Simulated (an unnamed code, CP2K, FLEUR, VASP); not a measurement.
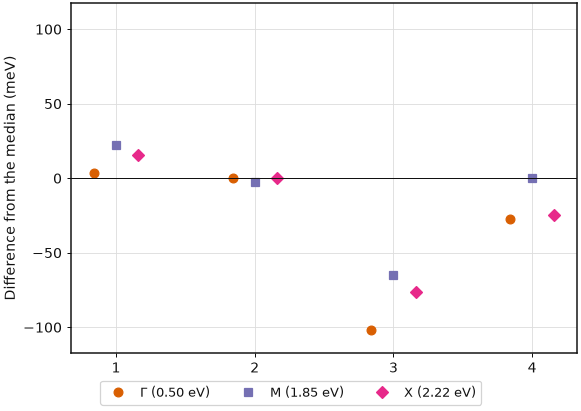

Lowest conduction level at each named k point, counted from the valence-band top at Γ, for Cu$_{2}$O, space group Pn-3m, 6 atoms in the cell; cubic a = 4.260 Å. Four programs ran PBEsol (no spin polarisation, no spin-orbit coupling) on the same cell and 6×6×6 k mesh. The plot shows each result less the median of the plane-wave and all-electron runs, which the legend gives.

> The programs are the unnamed code, CP2K, FLEUR and VASP. Which number lies farthest out, and which program is it likely to be?

Number 3, off by −102 meV at Γ; it is CP2K (local basis). The numbers: 1 VASP; 2 FLEUR; 3 CP2K; 4 the unnamed code.

The plane-wave and all-electron programs (FLEUR, VASP and the unnamed code) agree within 41 meV at these points; their potentials differ as well, also in the shells treated as valence. CP2K departs by up to −102 meV (at Γ).

```
program          kind  valence electrons  Γ (eV)  M (eV)  X (eV)
   VASP   plane waves                 56   0.504   1.867   2.237
  FLEUR  all-electron                  –   0.501   1.843   2.222
   CP2K   local basis                 56   0.398   1.780   2.145
 unnamed  plane waves                 88   0.473   1.845   2.197
```

Settings. VASP PAW PBE potentials, release 64 (Cu, O), 520 eV cutoff, Fermi-Dirac smearing of 0.05 eV (VASP 6.6.1). all-electron, Fermi-Dirac smearing of 0.05 eV (FLEUR MaX-R8.1 (later development tree)). POTENTIAL_UZH Cu GTH-PBE-q11, O GTH-PBE-q6; TZVP-MOLOPT-PBE-GTH basis, Fermi-Dirac smearing of 0.01 eV (CP2K 2026.2). PseudoDojo stringent (PBEsol files), 1415 eV cutoff, Fermi-Dirac smearing of 0.05 eV (unnamed code).

LDA, GGA and most meta-GGA functionals understate gaps. VASP: the PAW data sets were made with another functional. CP2K: the potentials were made for another functional. CP2K: the basis of atomic orbitals isn't converged, which shifts gaps and empty levels.

Time and hardware:

- unnamed code: 39 s of wall time on 2 threads of an Intel Xeon at 2.6 GHz (Ice Lake), started by `dft run input.yaml --threads 2 --pin off --max-ram 5120MiB --backend cpu --events-out ev --progress --plain --runs-dir out`.
- CP2K: 2 threads of an Arm Neoverse V1, started by `OMP_NUM_THREADS=2 cp2k.psmp -i cu2o_bands.inp -o cu2o_bands.out`.
- FLEUR: 1 thread of an Arm Neoverse V1, started by `inpgen -f crystal.txt -profile fastHighL; fleur_MPI; fleur_MPI (bands)`.
- VASP: 1 core of an Intel Xeon Platinum 8559C (Emerald Rapids), started by `mpirun -np 1 vasp_std > vasp.out`.

Each run was timed once on a host shared with other jobs, which can slow it. A run may also have computed things that aren't shown. The unnamed code was a development build.
